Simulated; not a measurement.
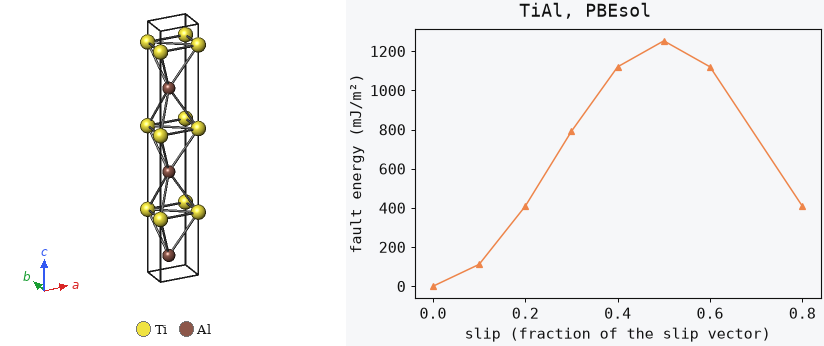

The plot gives the computed fault energy against slip for TiAl, space group P-6m2 (No. 187). The cell is drawn beside the plot.

The given structure:
```yaml
crystal:
  lattice:
    - [-2.84782, 0.00000, 0.00000]
    - [-1.42391, -2.46629, 0.00000]
    - [0.00000, 0.00000, 13.85983]
  atoms:
    - { symbol: Ti, position: [0.00000, 0.00000, 0.24998] }
    - { symbol: Ti, position: [0.00000, 0.00000, 0.58332] }
    - { symbol: Ti, position: [0.00000, 0.00000, 0.91665] }
    - { symbol: Al, position: [0.33333, 0.33333, 0.08332] }
    - { symbol: Al, position: [0.33333, 0.33333, 0.41665] }
    - { symbol: Al, position: [0.33333, 0.33333, 0.74998] }
```

Method: rigid slide of a crystal across a plane by tilting cell vector c, one fault a cell, unrelaxed, by plane-wave density functional theory with PAW datasets, free energies less that of the undisturbed cell; scalar-relativistic. Level: PBEsol, no spin polarisation.

wave cutoff 420 eV; k mesh 24×24×5; occupations Gaussian; smearing width 0.15 eV; k shift (0, 0, 0) (mesh steps); start relaxed; height of the cut 0 (fraction of cell vector c); slip vector (1, 0) (multiples of cell vectors a and b).

The points at slip 0.6 and 0.8 follow from computed ones by symmetry.

From this curve and the settings, what does the calculation give for the shear traction at the same points?

The shear traction goes from 0.00 GPa at slip 0.0 to −12.67 GPa at 0.8, not monotonically, with a high of 13.36 GPa at 0.3.

| slip (fraction of the slip vector) | shear traction (GPa) |
| --- | --- |
| 0.0 | 0.00 |
| 0.1 | 7.61 |
| 0.2 | 12.67 |
| 0.3 | 13.36 |
| 0.4 | 8.85 |
| 0.5 | 0.00 |
| 0.6 | −8.85 |
| 0.8 | −12.67 |

Timing: 6 of the runs behind this (PBEsol single point; inputs of 6 atoms) took 48 s to 4.7 min of wall time each (median 4.6 min), on 2 threads of Arm Neoverse N1. Launch command: `dft run input.yaml --threads 2 --pin off --max-ram 5120MiB --backend cpu --events-out ev --progress --plain --runs-dir out`. The hosts were shared with other jobs. The program was a development build.
